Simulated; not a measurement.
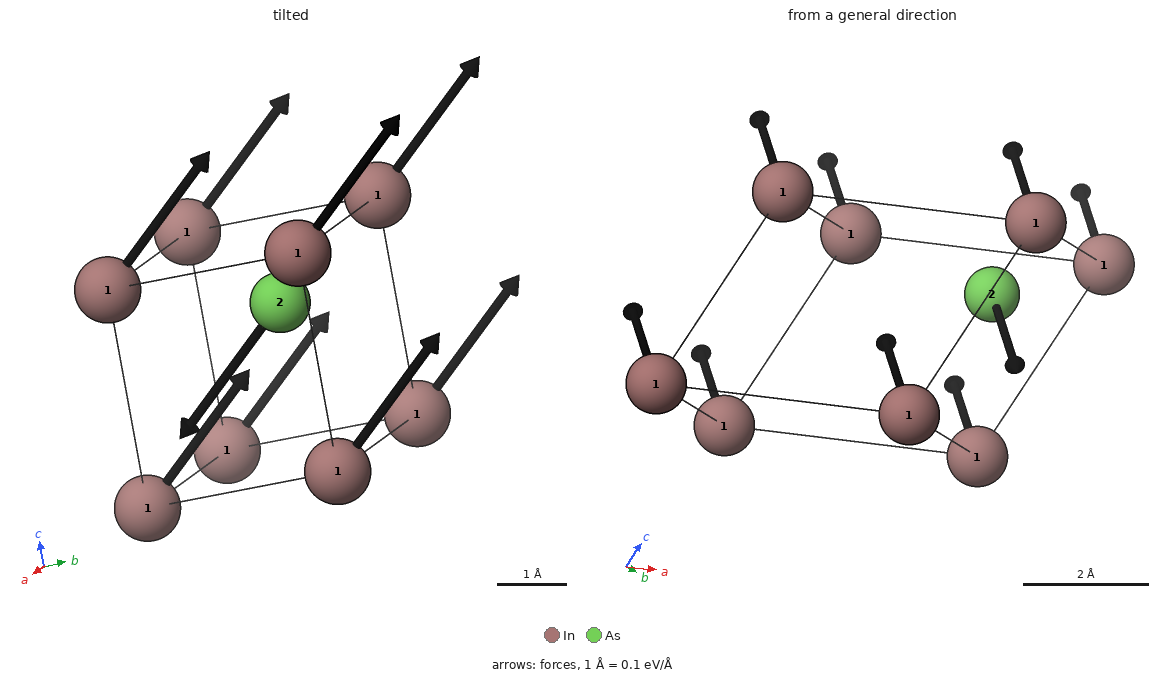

A spheres-only rendering, viewed slightly off an axis and from a general direction. The lines enclose the cell (the run's own, in a reduced setting); boundary atoms appear with their images. The arrows are the computed forces on the atoms.

System: InAs. Run with DFT PBE, scalar-relativistic, plane waves, PAW and these settings: 420 eV cutoff, k-points about 0.13 Å⁻¹ apart, Gaussian smearing of 0.15 eV, no spin polarisation.

**Do the forces show a relaxed structure?**

No. The atoms still feel forces of up to about 0.22 eV/Å, far above a usual threshold of 0.01 to 0.03 eV/Å.

**Find the atom with the largest force.**

In1 and As2, about 0.22 eV/Å.

The structure was taken from a structure as deposited in the Crystallography Open Database. The cell was then strained or its atoms displaced on purpose. It was the input of a calculation with the program.

Timing: the PBE single point behind this (2 atoms in its input) took 38 s of wall time on one thread of Intel Xeon at 2.7 GHz, with a peak memory of 0.71 GiB. The host was shared, and the program was a development build.
